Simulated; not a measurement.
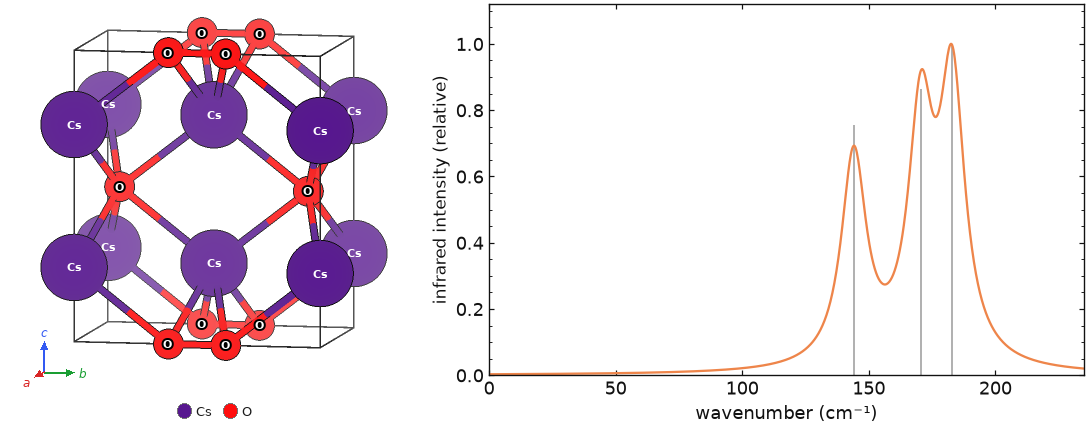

Calculation: perturbation theory at the zone centre of a relaxed insulator, optical modes (intensities summed over a level), dielectric tensors and Born charges, a negative frequency is imaginary, spin-unpolarised plane waves. Level: PBEsol.

```tsv
setting	value
periodic directions	3
potentials	PAW
wave cutoff	420 eV
k mesh	6×6×6
```

Structure:
```
Cs O
1.0
    -2.13628    3.18189    3.71996
     2.13628   -3.18189    3.71996
     2.13628    3.18189   -3.71996
Cs O
2 2
Direct
  0.25475 0.25475 0.00000
  0.74525 0.74525 0.00000
  0.61647 0.00000 0.61647
  0.38353 0.00000 0.38353
```

Figure. Infrared spectrum of the zone-centre phonons for CsO, space group Immm (No. 71). Lines are broadened by Lorentzians of 12 cm⁻¹ full width; the spectrum is scaled to its strongest line. These are zero-field (TO) frequencies; inactive modes don't show. The conventional cell is drawn beside the plot.

The strongest infrared line is at 182.9 cm⁻¹, followed by 170.5 (86 % of it) and 144.0 (76 % of it).

Timing: the PBEsol phonon run behind this needed 3 min of wall time on 2 threads of Arm Neoverse V2, with a peak memory of 1.3 GiB. The command was `dft run input.yaml --threads 2 --pin off --max-ram 2211MiB --backend cpu --events-out ev --progress --plain --runs-dir out`. The host was shared with other jobs. The program was a development build.
